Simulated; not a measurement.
**Two runs on ZrO2**

System: ZrO2 (I4mm, 3 atoms in the cell).
Method of run A: DFT PBEsol, scalar-relativistic, plane waves, PAW, PAW set soft_1, no spin polarisation.

The structure derives from an entry of the Crystallography Open Database. Text and figures count atoms from 1; the logs count them from 0 in places.

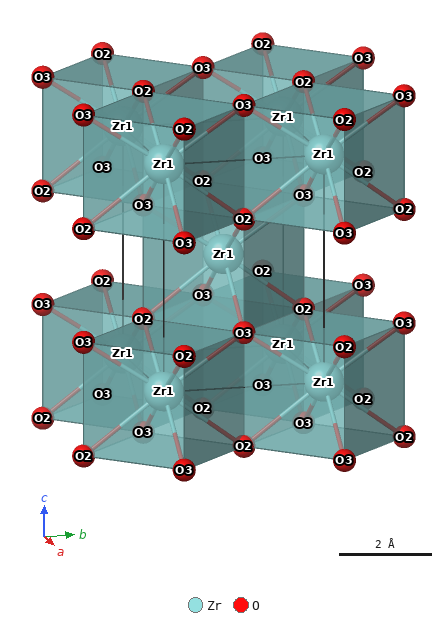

**Figure 1.** The input geometry (polyhedral view of the cell 2 times as large as that of the calculation, set on its symmetry axes, seen slightly off an axis; polyhedra are completed across the faces of the cell; atoms are numbered from 1 in the order of the input).

## Input, run A
```yaml
crystal:
  lattice:
    - [0.0, 2.5531262394, 2.5531262394]
    - [2.5531262394, 0.0, 2.5531262394]
    - [2.5531262394, 2.5531262394, 0.0]
  atoms:
    - { symbol: Zr, position: [-0.00347704, 0.00347704, 0.00347704] }
    - { symbol: O, position: [0.2599126826, 0.2400873174, 0.2400873174] }
    - { symbol: O, position: [0.7599126826, 0.7400873174, 0.7400873174] }
basis:
  ecutwfc: 520.0
kpoints:
  mp_grid: { grid: [8, 8, 8] }
hamiltonian:
  xc: pbesol
  pseudopotentials: { kind: paw, paw: { folder: soft_1 } }
scf:
  occupations: { method: gaussian, width: 0.05 }
output:
  forces: true
  stress: true
  eigenvalues: true
```

Launched with:
```bash
dft run input.yaml --threads 1 --pin off --max-ram 2048MiB --backend cpu --events-out ev --progress --plain --runs-dir out
```

Hardware: 1 thread of Arm Neoverse N1, 98 GiB of memory available, shared host.

## Output, shortened to warnings, some set-up lines, iterations and results (run A)
```
Warning: [file] the record states the generating functional pbe (its physics header spells it `PBE`), which answers neither for hamiltonian.xc's functional nor for the pbesol family's — results may be inconsistent (PPs are generated against a specific XC)
Warning: [file] the record states the generating functional pbe (its physics header spells it `PBE`), which answers neither for hamiltonian.xc's functional nor for the pbesol family's — results may be inconsistent (PPs are generated against a specific XC)
Basis set: ecut = 520 eV, 893 PW (Γ), exchange–correlation on 54×54×54 points (8 copies of the dense FFT grid, shifted against one another)
Symmetry: 8 space group operations
k-points: 59 of 512 (time reversal used)
Initial density: superposition of atomic densities (chi_scale 0.1, normalization cell, long waves kept (reshape's long-wave potential 0.00 eV rms))
[...]
SCF iter   1: F=—  HF=-5255.687240 eV  |F-HF|=—  |Δ(HF+E_count)|=         —  Δρ=5.14e-2  dr2=7.79e-1  ethr=3.10e-3  ⟨swp⟩=6.0  Hψ=4615  notcnv=0
SCF iter   2: F=—  HF=-5255.617056 eV  |F-HF|=—  |Δ(HF+E_count)|=   7.02e-2  Δρ=2.38e-2  dr2=1.18e-1  ethr=3.10e-3  ⟨swp⟩=2.0  Hψ=1652  notcnv=0
SCF iter   3: F=—  HF=-5255.640673 eV  |F-HF|=—  |Δ(HF+E_count)|=   2.36e-2  Δρ=4.72e-3  dr2=7.40e-3  ethr=4.93e-4  ⟨swp⟩=2.0  Hψ=1180  notcnv=0
SCF iter   4: F=—  HF=-5255.641112 eV  |F-HF|=—  |Δ(HF+E_count)|=   4.39e-4  Δρ=5.25e-4  dr2=3.29e-5  ethr=3.08e-5  ⟨swp⟩=2.1  Hψ=1309  notcnv=0
SCF iter   5: F=—  HF=-5255.641143 eV  |F-HF|=—  |Δ(HF+E_count)|=   3.10e-5  Δρ=1.22e-4  dr2=1.06e-6  ethr=1.37e-7  ⟨swp⟩=2.6  Hψ=1682  notcnv=0
SCF iter   6: F=-5255.641144 eV  HF=-5255.641144 eV  |F-HF|=1.49e-8  |Δ(HF+E_count)|=   8.24e-7  Δρ=1.14e-5  dr2=2.60e-8  ethr=4.17e-10  ⟨swp⟩=6.8  Hψ=4636  notcnv=0
SCF 1 converged in 6 iterations: F = -5255.641144 eV  dr2 = 2.60e-8
SCF converged after 6 iterations
Free energy (F): -5255.641144 eV
Harris-Foulkes:  -5255.641144 eV  (|F-HF|=1.49e-8)
Internal energy: -5255.641144 eV  (E = F + TS)
E sigma→0 (E₀):  -5255.641144 eV
Fermi energy:    13.452310 eV
--- Per-component energies (eV) ---
  E_band       = -68.279803
  E_kinetic    = 653.163383
  E_local      = -1118.763731  (includes V_loc(G=0)·N_el)
  E_nonlocal   = 178.390266
  E_hartree    = 382.893391
  E_xc         = -296.762745
  E_vxc        = -366.094439  (∫ρ·V_xc dr)
  E_paw        = -3222.759866  (= ΣΔE_a)
  E_vpaw       = -180.765763  (= ΣTr[D̂ρ^β])
  E_aug_tail   = 0.000389  (compensation charges beyond the density's cutoff)
  E_ewald      = -1832.038527
  E_core_change = 0.236297  (= ΣΔE_core)
  E_smearing   = -0.000000  (= −TS)
  E_closure    = 0.000000  (closes the sum)
  Σ components = -5255.641144   (vs F -5255.641144, Δ=0.00e0)
--- Forces (eV/Å), atoms counted from 1 ---
  atom   1  Zr    -0.29095079    -0.00000000     0.00000000
  atom   2  O      0.14546981    -0.00000000    -0.00000000
  atom   3  O      0.14546981    -0.00000000     0.00000000
  max |Σ_I F_I| component: 1.12e-5 eV/Å
--- Stress (GPa, compression-positive) ---
       -5.518852       0.000000       0.000000
        0.000000      -5.504724       0.000000
        0.000000       0.000000      -5.504724
  P = ⅓ Tr σ = -5.5094 GPa (-55.094 kbar)
```

The input of run B differs as follows (lines with − go, lines with + come):
```diff
-basis:
-  ecutwfc: 520.0
+  hubbard: { sites: [{ species: Zr, l: d, u_eff: 3.0 }], double_counting: fll }
+  mixing: { preconditioner: ldos }
```

Predict how the results change.

The total energies belong to different models, so their difference says nothing on which is more stable or more accurate. The gap on the mesh goes from 3.25 to 3.96 eV. The pressure goes from −5.51 to −1.66 GPa. The largest force goes from 0.291 to 0.433 eV/Å. The SCF takes 8 iterations against 6. The plane waves at Γ go from 893 to 645.

## Output, shortened to warnings, some set-up lines, iterations and results (run B)
```
Warning: [file] the record states the generating functional pbe (its physics header spells it `PBE`), which answers neither for hamiltonian.xc's functional nor for the pbesol family's — results may be inconsistent (PPs are generated against a specific XC)
Warning: [file] the record states the generating functional pbe (its physics header spells it `PBE`), which answers neither for hamiltonian.xc's functional nor for the pbesol family's — results may be inconsistent (PPs are generated against a specific XC)
Basis set: ecut = 420 eV, 645 PW (Γ), exchange–correlation on 50×50×50 points (8 copies of the dense FFT grid, shifted against one another)
Symmetry: 8 space group operations
k-points: 59 of 512 (time reversal used)
Initial density: superposition of atomic densities (chi_scale 0.1, normalization cell, long waves kept (reshape's long-wave potential 0.00 eV rms))
[...]
SCF iter   1: F=—  HF=-5253.304651 eV  |F-HF|=—  |Δ(HF+E_count)|=         —  Δρ=6.12e-2  dr2=1.27e0  ethr=3.10e-3  ⟨swp⟩=6.0  Hψ=4571  notcnv=0
SCF iter   2: F=—  HF=-5254.139809 eV  |F-HF|=—  |Δ(HF+E_count)|=   8.35e-1  Δρ=1.19e-1  dr2=4.00e0  ethr=3.10e-3  ⟨swp⟩=3.0  Hψ=2218  notcnv=0  recentre
SCF iter   3: F=—  HF=-5253.260612 eV  |F-HF|=—  |Δ(HF+E_count)|=   8.79e-1  Δρ=3.19e-2  dr2=3.82e-1  ethr=3.10e-3  ⟨swp⟩=3.2  Hψ=2223  notcnv=0
SCF iter   4: F=—  HF=-5253.202834 eV  |F-HF|=—  |Δ(HF+E_count)|=   5.78e-2  Δρ=2.18e-3  dr2=1.92e-3  ethr=1.59e-3  ⟨swp⟩=2.3  Hψ=1732  notcnv=0
SCF iter   5: F=—  HF=-5253.203475 eV  |F-HF|=—  |Δ(HF+E_count)|=   6.41e-4  Δρ=8.38e-4  dr2=2.14e-4  ethr=8.00e-6  ⟨swp⟩=2.5  Hψ=1592  notcnv=0
SCF iter   6: F=—  HF=-5253.203429 eV  |F-HF|=—  |Δ(HF+E_count)|=   4.58e-5  Δρ=7.32e-5  dr2=1.65e-6  ethr=8.93e-7  ⟨swp⟩=2.0  Hψ=1280  notcnv=0
SCF iter   7: F=—  HF=-5253.203428 eV  |F-HF|=—  |Δ(HF+E_count)|=   1.08e-6  Δρ=1.48e-5  dr2=8.52e-8  ethr=4.17e-10  ⟨swp⟩=3.8  Hψ=4539  notcnv=0
SCF iter   8: F=-5253.203428 eV  HF=-5253.203428 eV  |F-HF|=8.74e-9  |Δ(HF+E_count)|=   1.90e-8  Δρ=5.10e-6  dr2=1.09e-8  ethr=3.55e-10  ⟨swp⟩=2.5  Hψ=3469  notcnv=0
SCF 1 converged in 8 iterations: F = -5253.203428 eV  dr2 = 1.09e-8
SCF converged after 8 iterations
Free energy (F): -5253.203428 eV
Harris-Foulkes:  -5253.203428 eV  (|F-HF|=8.74e-9)
Internal energy: -5253.203428 eV  (E = F + TS)
E sigma→0 (E₀):  -5253.203428 eV
Fermi energy:    14.075220 eV
--- Per-component energies (eV) ---
  E_band       = -65.532932
  E_kinetic    = 654.215175
  E_local      = -1119.754680  (includes V_loc(G=0)·N_el)
  E_nonlocal   = 177.676319
  E_hartree    = 384.023398
  E_xc         = -297.112334
  E_vxc        = -366.529928  (∫ρ·V_xc dr)
  E_hubbard    = 2.365734  (on-site DFT+U / exact-exchange correction)
  E_vhub       = 1.686351  (the Hubbard potential's part of the band-sum identity)
  E_paw        = -3222.816377  (= ΣΔE_a)
  E_vpaw       = -180.874443  (= ΣTr[D̂ρ^β])
  E_aug_tail   = 0.001567  (compensation charges beyond the density's cutoff)
  E_ewald      = -1832.038527
  E_core_change = 0.236297  (= ΣΔE_core)
  E_smearing   = -0.000000  (= −TS)
  E_closure    = 0.000000  (closes the sum)
  Σ components = -5253.203428   (vs F -5253.203428, Δ=0.00e0)
--- Forces (eV/Å), atoms counted from 1 ---
  atom   1  Zr    -0.43267194    -0.00000000     0.00000000
  atom   2  O      0.21633341    -0.00000000    -0.00000000
  atom   3  O      0.21633341    -0.00000000     0.00000000
  max |Σ_I F_I| component: 5.13e-6 eV/Å
--- Stress (GPa, compression-positive) ---
       -1.687639       0.000000       0.000000
        0.000000      -1.646972       0.000000
        0.000000       0.000000      -1.646972
  P = ⅓ Tr σ = -1.6605 GPa (-16.605 kbar)
Occupation matrices written to [file]
```

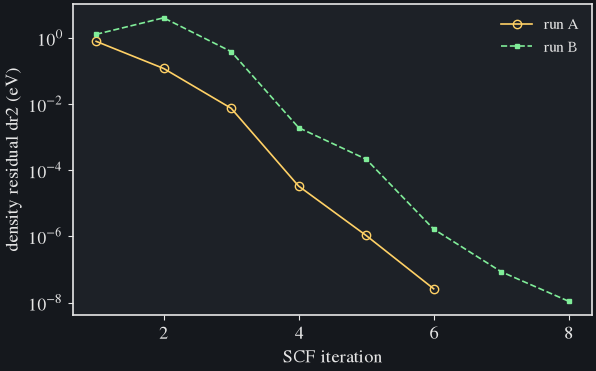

**Figure 2.** Convergence of the two runs: density residual dr2 against the SCF iteration. Run A takes 6 iterations in all, and run B takes 8.

## The two runs side by side

```tsv
quantity	run A	run B
outcome	converged	converged
free energy per atom (eV)	−1751.8804	−1751.0678
gap on the mesh (eV)	3.25	3.96
pressure (GPa)	−5.51	−1.66
largest force (eV/Å)	0.291	0.433
SCF iterations	6	8
irreducible k-points	59	59
plane waves at Γ	893	645
wall time (shared host)	6.9 s	8.5 s
```

For both runs: Warnings: the PAW datasets were made with another functional. For run A: The cell is under a tension of 5.5 GPa at this level, so it is not at its volume of zero pressure.
